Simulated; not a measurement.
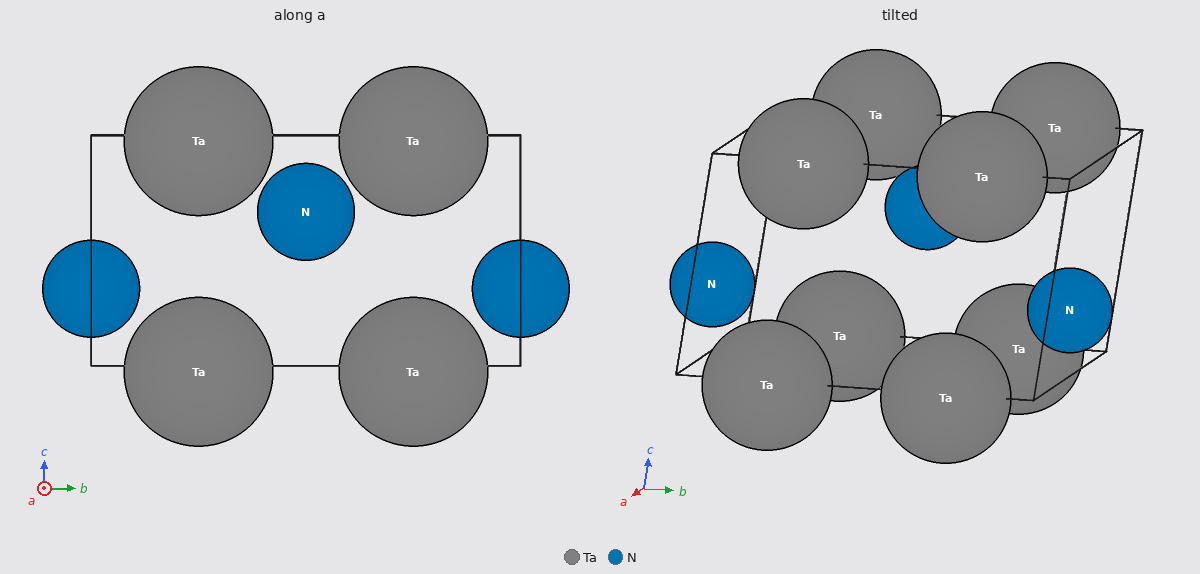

Structure drawing (spheres-only), viewed along the a axis and slightly off an axis. The frame is the conventional unit cell; atoms at its boundary are shown with their periodic copies.

TaN, space group Pm (No. 6), a = 3.05 Å, b = 4.92 Å, c = 3.05 Å, α = 90.00°, β = 120.00°, γ = 90.00°.

All computed values are from DFT PBEsol, scalar-relativistic, plane waves, PAW. Settings: E_cut = 420 eV, k-points about 0.13 Å⁻¹ apart, Gaussian smearing of 0.15 eV, no spin polarisation.

Classify it as metallic or gapped, with the value.

No gap: in this calculation bands cross the Fermi level.

Give the pressure and its sign.

The computed pressure is 50.2 GPa (compressed: it would expand). The stress isn't hydrostatic: its largest component is 107.7 GPa in size.

The model was built from a structure as deposited in the Crystallography Open Database. The cell was then strained or its atoms displaced on purpose. A calculation with the program used it as input.

At this level of theory the cell isn't at rest (compressed, at 50 GPa and force components up to 1.2 eV/Å), so its distances can differ from those at equilibrium, the more so the softer the solid.

Timing: the PBEsol single point behind this (4 atoms in its input) needed 45 s (wall time) on one thread (processor not recorded). Launch command: `dft run input.yaml --threads 1 --pin off --max-ram 1228MiB --backend cpu --events-out ev --progress --plain --runs-dir out`. The program was a development build.
